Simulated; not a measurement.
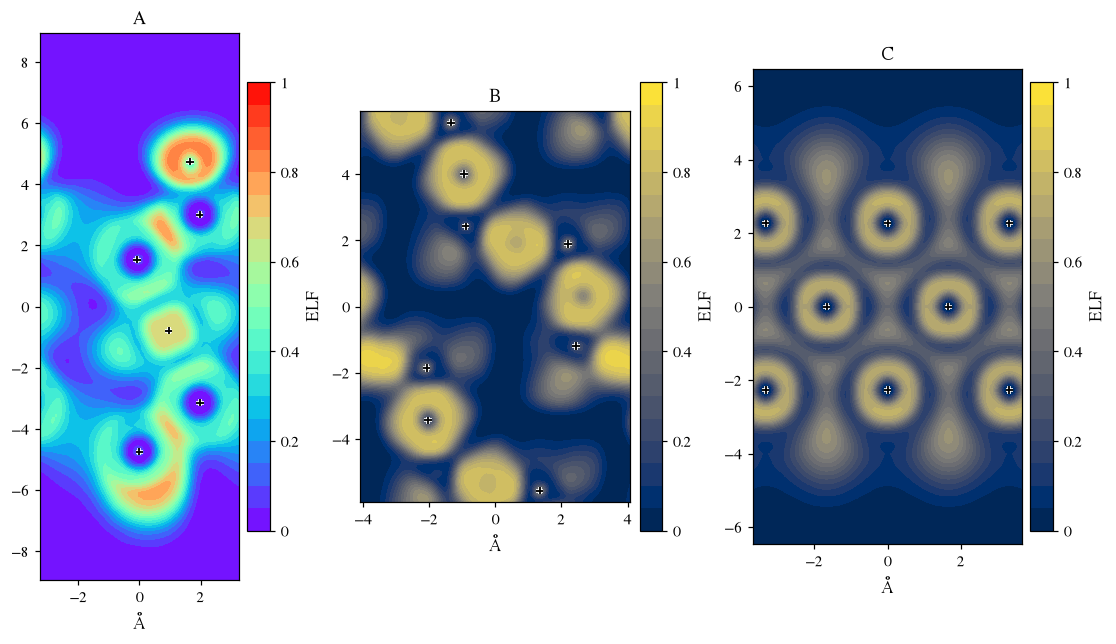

The ELF of 3 systems, each on a plane through atoms (crosses mark nuclei in the plane).

These are results of DFT PBE, scalar-relativistic, plane waves, PAW, not measurements.

System 1: Ta (slab), the (11̄0) plane of the calculation cell, a cut from vacuum to vacuum. 

System 2: Si$_{9}$O$_{17}$ (cell charge +1, with a compensating background) (cell with a defect), the (101̄) plane of the calculation cell. Spin-polarised.

System 3: Ge$_{6}$Pt$_{3}$F (slab), the (100) plane of the calculation cell, a cut from vacuum to vacuum. Relaxed with some atoms held in place (force components of up to 0.5 eV/Å remain on those); computed without spin polarisation.

```
CELL_PARAMETERS angstrom
2.99810 0.00000 0.00000
0.00000 5.82482 0.00000
0.00000 0.00000 26.87462
ATOMIC_POSITIONS crystal
Ge 0.50000 0.33071 0.31628
Pt 0.00000 0.00000 0.34608
Ge 0.50000 0.66929 0.37588
Ge 0.00000 0.16929 0.43299
Pt 0.50000 0.49412 0.46335
Ge 0.00000 0.81973 0.48968
Ge 0.50000 0.31868 0.54984
Pt 0.00000 0.98730 0.57519
Ge 0.50000 0.66893 0.60461
F 0.50000 0.61631 0.66905
```

**Match each panel to its system.**

Panel A is system 3, Ge$_{6}$Pt$_{3}$F: the plane holds Ge, Pt and F. Ge–F (1.76 Å): the ELF peaks at about 0.75 in the valence shell of F, 0.6 Å from its nucleus, and is about 0.40 at the midpoint. Panel B is system 2, Si$_{9}$O$_{17}$: the plane holds Si and O. Si–O (1.59 Å): the ELF peaks at about 0.85 between the atoms: a polar covalent bond. Panel C is system 1, Ta: the plane holds Ta. Ta–Ta (2.81 Å): the ELF is about 0.35 at the midpoint.

Time and hardware: 3 timed runs behind this (PBE relaxation; inputs of 10 to 26 atoms) took 60 s to 6.5 min of wall time each, on 2 to 4 threads of Intel Xeon Platinum 8488C (Sapphire Rapids). Launch command of the longest: `dft run input.yaml --threads 2 --pin off --max-ram 5120MiB --backend cpu --events-out ev --progress --plain --runs-dir out`. The hosts were shared, and the program was a development build.
